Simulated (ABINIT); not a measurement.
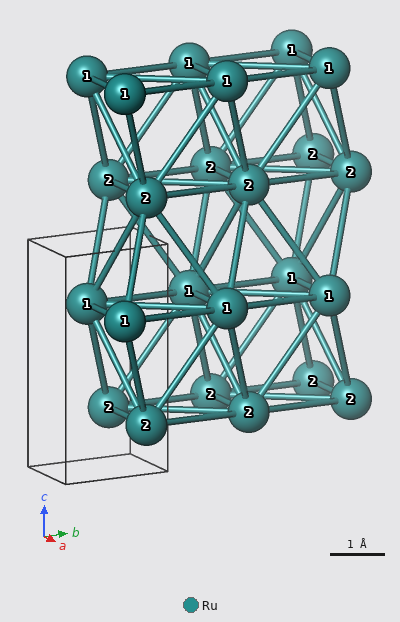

The starting structure (ball-and-stick view of the cell of the calculation, repeated 2 × 3 × 2, seen slightly off an axis; atoms are numbered from 1 in the order of the input). Near neighbours in the crystal (not all of them lie inside the picture): Ru has 12 Ru at 2.65 to 2.71 Å.

## Ru: geometry relaxation (part 1 of 2)

- system: Ru (P6₃/mmc, 2 atoms in the cell)
- method: Kohn-Sham DFT of a periodic cell, PBEsol, JTH PAW PBE v2.0, no spin polarisation (ABINIT 10.8.3)

The structure derives from an entry of the Crystallography Open Database.

What the program printed:
```
.Version 10.8.3 of ABINIT
 Symmetries : space group P6_3/m m c (#194); Bravais hP (primitive hexag.)
================================================================================
 Values of the parameters that define the memory need of the present run
     intxc =       0    ionmov =      22      iscf =      17    lmnmax =      18
     lnmax =       6     mgfft =      32  mpssoang =       3    mqgrid =    3001
     natom =       2  nloc_mem =       2    nspden =       1   nspinor =       1
    nsppol =       1      nsym =      24    n1xccc =       1    ntypat =       1
    occopt =       3   xclevel =       2
       mpw =         663          nfft =       12800          nkpt =          64
 PAW method is used; the additional fine FFT grid is defined by:
   mgfftf=        45    nfftf =     40500
================================================================================
================================================================================

--------------------------------------------------------------------------------
------------- Echo of variables that govern the present computation ------------
--------------------------------------------------------------------------------
 -outvars: echo values of preprocessed input variables --------
            acell      1.8897261259E+00  1.8897261259E+00  1.8897261259E+00 Bohr
              amu      1.01070000E+02
          chkprim           0
      chksymtnons           0
          dilatmx      1.08000000E+00
             ecut      1.50000000E+01 Hartree
           ecutsm      5.00000000E-01 Hartree
           enunit           2
           ionmov          22
                       outvar_i_n : Printing only first  50 k-points.
              ixc     -116133
                       outvar_i_n : Printing only first  50 k-points.
         kptrlatt       11    0    0      0   11    0      0    0    6
          kptrlen      4.85497098E+01
            natom           2
            nband          20
            ngfft          20      20      32
          ngfftdg          30      30      45
             nkpt          64
            nstep         100
             nsym          24
            ntime          60
           ntypat           1
                       prtocc : prtvol=0, do not print more k-points.
           occopt           3
          optcell           2
        pawecutdg      3.00000000E+01 Hartree
         pawxcdev           0
           prtden           0
        prtebands           0
           prteig           0
            prtwf           0
            rprim      2.7058000000E+00  0.0000000000E+00  0.0000000000E+00
                      -1.3529000000E+00  2.3432915376E+00  0.0000000000E+00
                       0.0000000000E+00  0.0000000000E+00  4.2819000000E+00
          spgroup         194
           tolmxf      5.00000000E-04
           tolsym      1.00000000E-06
           tolvrs      1.00000000E-09
           tsmear      1.83747000E-03 Hartree
            typat      1  1
           useylm           1
                       outvars : Printing only first  50 k-points.
           xangst      1.3529000000E+00  7.8109717920E-01  3.2114250000E+00
                      -2.9837281572E-16  1.5621943584E+00  1.0704750000E+00
            xcart      2.5566104757E+00  1.4760597464E+00  6.0687137239E+00
                      -5.6384290513E-16  2.9521194928E+00  2.0229045746E+00
             xred      6.6666666667E-01  3.3333333333E-01  7.5000000000E-01
                       3.3333333333E-01  6.6666666667E-01  2.5000000000E-01
            znucl       44.00000

================================================================================

 chkinp: Checking input parameters for consistency.

================================================================================
== DATASET  1 ==================================================================

--- !DatasetInfo
iteration_state: {dtset: 1, }
dimensions: {natom: 2, nkpt: 64, mband: 20, nsppol: 1, nspinor: 1, nspden: 1, mpw: 663, }
cutoff_energies: {ecut:  15.0, pawecutdg:  30.0, }
electrons: {nelect:   3.20000000E+01, charge:   0.00000000E+00, occopt:   3.00000000E+00, tsmear:   1.83747000E-03, }
meta: {optdriver: 0, ionmov: 22, optcell: 2, iscf: 17, paral_kgb: 0, }
...

 Real(R)+Recip(G) space primitive vectors, cartesian coordinates (Bohr,Bohr^-1):
 R(1)=  5.1132210  0.0000000  0.0000000  G(1)=  0.1955714  0.1129132  0.0000000
 R(2)= -2.5566105  4.4281792  0.0000000  G(2)=  0.0000000  0.2258265  0.0000000
 R(3)=  0.0000000  0.0000000  8.0916183  G(3)=  0.0000000  0.0000000  0.1235847
 Unit cell volume ucvol=  1.8321252E+02 bohr^3
 Angles (23,13,12)=  9.00000000E+01  9.00000000E+01  1.20000000E+02 degrees

 Coarse grid specifications (used for wave-functions):

 getcut: wavevector=  0.0000  0.0000  0.0000  ngfft=  20  20  32
         ecut(hartree)=     17.496   => boxcut(ratio)=   2.07731

 Fine grid specifications (used for densities):

 getcut: wavevector=  0.0000  0.0000  0.0000  ngfft=  30  30  45
         ecut(hartree)=     34.992   => boxcut(ratio)=   2.04206

--- Pseudopotential description ------------------------------------------------
- pspini: atom type   1  psp file is ./Ru.GGA_PBE-JTH.xml
 Pseudopotential format is: paw10
 basis_size (lnmax)=  6 (lmn_size= 18), orbitals=   0   0   1   1   2   2
 Spheres core radius: rc_sph= 2.21046734
 Shapefunction is SIN type: shapef(r)=[sin(pi*r/rshp)/(pi*r/rshp)]**2
 Radius for shape functions =  2.00219127
 Compensation charge density is not taken into account in XC energy/potential

   2.05817936E+03                                ecore*ucvol(ha*bohr**3)
--------------------------------------------------------------------------------

================================================================================

=== [ionmov=22] Limited-memory Broyden-Fletcher-Goldfarb-Shanno method
================================================================================

--- Iteration: ( 1/60) Internal Cycle: (1/1)
--------------------------------------------------------------------------------

---SELF-CONSISTENT-FIELD CONVERGENCE--------------------------------------------

--- !BeginCycle
iteration_state: {dtset: 1, itime: 1, icycle: 1, }
solver: {iscf: 17, nstep: 100, nline: 4, wfoptalg: 10, }
tolerances: {tolvrs: 1.00E-09, }
...

     iter   Etot(hartree)      deltaE(h)  residm     nres2
 ETOT  1  -190.00423203015    -1.900E+02 8.031E+00 9.279E+00
 ETOT  2  -191.37458026241    -1.370E+00 1.771E-01 1.593E+00
 ETOT  3  -191.37036039566     4.220E-03 1.618E-01 4.396E-01
 ETOT  4  -191.36924159895     1.119E-03 2.570E-03 7.283E-03
 ETOT  5  -191.36932098920    -7.939E-05 2.770E-03 3.054E-03
 ETOT  6  -191.36931075951     1.023E-05 1.159E-03 1.779E-05
 ETOT  7  -191.36931134684    -5.873E-07 1.196E-03 1.763E-05
 ETOT  8  -191.36931130987     3.697E-08 6.212E-04 3.931E-07
 ETOT  9  -191.36931131143    -1.554E-09 5.414E-04 5.271E-08
 ETOT 10  -191.36931131160    -1.714E-10 2.646E-04 1.208E-08
 ETOT 11  -191.36931131198    -3.813E-10 2.260E-04 1.256E-10

 At SCF step   11       nres2   =  1.26E-10 < tolvrs=  1.00E-09 =>converged.

 Cartesian components of stress tensor (hartree/bohr^3)
  sigma(1 1)=  1.87672707E-04  sigma(3 2)=  0.00000000E+00
  sigma(2 2)=  1.87672704E-04  sigma(3 1)=  0.00000000E+00
  sigma(3 3)=  2.03253797E-04  sigma(2 1)=  0.00000000E+00

--- !ResultsGS
iteration_state: {dtset: 1, itime: 1, icycle: 1, }
comment   : Summary of ground state results
lattice_vectors:
- [  5.1132210,   0.0000000,   0.0000000, ]
- [ -2.5566105,   4.4281792,   0.0000000, ]
- [  0.0000000,   0.0000000,   8.0916183, ]
lattice_lengths: [   5.11322,    5.11322,    8.09162, ]
lattice_angles: [ 90.000,  90.000, 120.000, ] # degrees, (23, 13, 12)
lattice_volume:   1.8321252E+02
convergence: {deltae: -3.813E-10, res2:  1.256E-10, residm:  2.260E-04, diffor: null, }
etotal    :  -1.91369311E+02
entropy   :   0.00000000E+00
fermie    :   5.21832239E-01
cartesian_stress_tensor: # hartree/bohr^3
- [  1.87672707E-04,   0.00000000E+00,   0.00000000E+00, ]
- [  0.00000000E+00,   1.87672704E-04,   0.00000000E+00, ]
- [  0.00000000E+00,   0.00000000E+00,   2.03253797E-04, ]
pressure_GPa:  -5.6743E+00
xred      :
- [  6.6667E-01,   3.3333E-01,   7.5000E-01, Ru]
- [  3.3333E-01,   6.6667E-01,   2.5000E-01, Ru]
cartesian_forces: # hartree/bohr
- [ -1.05320902E-28,  -1.82421154E-28,   5.58294878E-22, ]
- [  1.05320902E-28,   1.82421154E-28,  -5.58294878E-22, ]
force_length_stats: {min:   5.58294878E-22, max:   5.58294878E-22, mean:   5.58294878E-22, }
...

 Integrated electronic density in atomic spheres:
 ------------------------------------------------
 Atom  Sphere_radius  Integrated_density
    1        2.21047         13.69953566
    2        2.21047         13.69953566

---OUTPUT-----------------------------------------------------------------------

 Cartesian coordinates (xcart) [bohr]
  2.55661047574064E+00  1.47605974640711E+00  6.06871372389340E+00
 -5.63842905129797E-16  2.95211949281422E+00  2.02290457463113E+00
 Reduced coordinates (xred)
  6.66666666666666E-01  3.33333333333333E-01  7.50000000000000E-01
  3.33333333333333E-01  6.66666666666666E-01  2.50000000000000E-01
 Cartesian forces (fcart) [Ha/bohr]; max,rms= 5.58295E-22 3.22332E-22 (free atoms)
 -1.05320902370720E-28 -1.82421154001969E-28  5.58294878151467E-22
  1.05320902370720E-28  1.82421154001969E-28 -5.58294878151467E-22
 Gradient of E wrt nuclear positions in reduced coordinates (gred)
  5.38529044630877E-28  5.38529044630877E-28 -4.51750905202293E-21
 -5.38529044630877E-28 -5.38529044630877E-28  4.51750905202293E-21
 Scale of Primitive Cell (acell) [bohr]
  1.88972612590778E+00  1.88972612590778E+00  1.88972612590778E+00
 Real space primitive translations (rprimd) [bohr]
  5.11322095148128E+00  0.00000000000000E+00  0.00000000000000E+00
 -2.55661047574064E+00  4.42817923922134E+00  0.00000000000000E+00
  0.00000000000000E+00  0.00000000000000E+00  8.09161829852453E+00
 Unitary Cell Volume (ucvol) [Bohr^3]=  1.83212516134979E+02
 Angles (23,13,12)= [degrees]
  9.00000000000000E+01  9.00000000000000E+01  1.19999999999576E+02
 Lengths [Bohr]
  5.11322095148128E+00  5.11322095154685E+00  8.09161829852453E+00
 Stress tensor in cartesian coordinates (strten) [Ha/bohr^3]
  1.87672706583666E-04  0.00000000000000E+00  0.00000000000000E+00
  0.00000000000000E+00  1.87672704480453E-04  0.00000000000000E+00
  0.00000000000000E+00  0.00000000000000E+00  2.03253796721141E-04
 Total energy (etotal) [Ha]= -1.91369311311981E+02

--- Iteration: ( 2/60) Internal Cycle: (1/1)
--------------------------------------------------------------------------------

---SELF-CONSISTENT-FIELD CONVERGENCE--------------------------------------------

--- !BeginCycle
iteration_state: {dtset: 1, itime: 2, icycle: 1, }
solver: {iscf: 17, nstep: 100, nline: 4, wfoptalg: 10, }
tolerances: {tolvrs: 1.00E-09, }
...

     iter   Etot(hartree)      deltaE(h)  residm     nres2
 ETOT  1  -191.37249918384    -1.914E+02 3.377E+02 1.386E+00
 ETOT  2  -191.37016518222     2.334E-03 1.073E+00 2.036E-01
 ETOT  3  -191.36959399880     5.712E-04 7.850E-02 4.475E-03
 ETOT  4  -191.36961747669    -2.348E-05 2.116E-02 5.318E-04
 ETOT  5  -191.36961695671     5.200E-07 5.546E-03 8.149E-06
 ETOT  6  -191.36961701444    -5.773E-08 1.406E-04 5.123E-06
 ETOT  7  -191.36961699845     1.599E-08 6.977E-05 2.524E-08
 ETOT  8  -191.36961699881    -3.529E-10 4.620E-06 3.076E-09
 ETOT  9  -191.36961699831     4.936E-10 6.756E-07 3.710E-11

 At SCF step    9       nres2   =  3.71E-11 < tolvrs=  1.00E-09 =>converged.

 Cartesian components of stress tensor (hartree/bohr^3)
  sigma(1 1)= -1.36612334E-06  sigma(3 2)=  0.00000000E+00
  sigma(2 2)= -1.36612551E-06  sigma(3 1)=  0.00000000E+00
  sigma(3 3)= -6.08085077E-06  sigma(2 1)=  0.00000000E+00

--- !ResultsGS
iteration_state: {dtset: 1, itime: 2, icycle: 1, }
comment   : Summary of ground state results
lattice_vectors:
- [  5.0844326,   0.0000000,   0.0000000, ]
- [ -2.5422163,   4.4032478,   0.0000000, ]
- [  0.0000000,   0.0000000,   8.0422787, ]
lattice_lengths: [   5.08443,    5.08443,    8.04228, ]
lattice_angles: [ 90.000,  90.000, 120.000, ] # degrees, (23, 13, 12)
lattice_volume:   1.8005067E+02
convergence: {deltae:  4.936E-10, res2:  3.710E-11, residm:  6.756E-07, diffor: null, }
etotal    :  -1.91369617E+02
entropy   :   0.00000000E+00
fermie    :   5.34592289E-01
cartesian_stress_tensor: # hartree/bohr^3
- [ -1.36612334E-06,   0.00000000E+00,   0.00000000E+00, ]
- [  0.00000000E+00,  -1.36612551E-06,   0.00000000E+00, ]
- [  0.00000000E+00,   0.00000000E+00,  -6.08085077E-06, ]
pressure_GPa:   8.6430E-02
xred      :
- [  6.6667E-01,   3.3333E-01,   7.5000E-01, Ru]
- [  3.3333E-01,   6.6667E-01,   2.5000E-01, Ru]
cartesian_forces: # hartree/bohr
- [  1.58875853E-28,  -3.05756722E-29,  -2.80860015E-22, ]
- [ -1.58875853E-28,   3.05756722E-29,   2.80860015E-22, ]
force_length_stats: {min:   2.80860015E-22, max:   2.80860015E-22, mean:   2.80860015E-22, }
...

 Integrated electronic density in atomic spheres:
 ------------------------------------------------
 Atom  Sphere_radius  Integrated_density
    1        2.21047         13.73756063
    2        2.21047         13.73756063

---OUTPUT-----------------------------------------------------------------------
```

The command was `abinit run.abi > log 2>&1`.
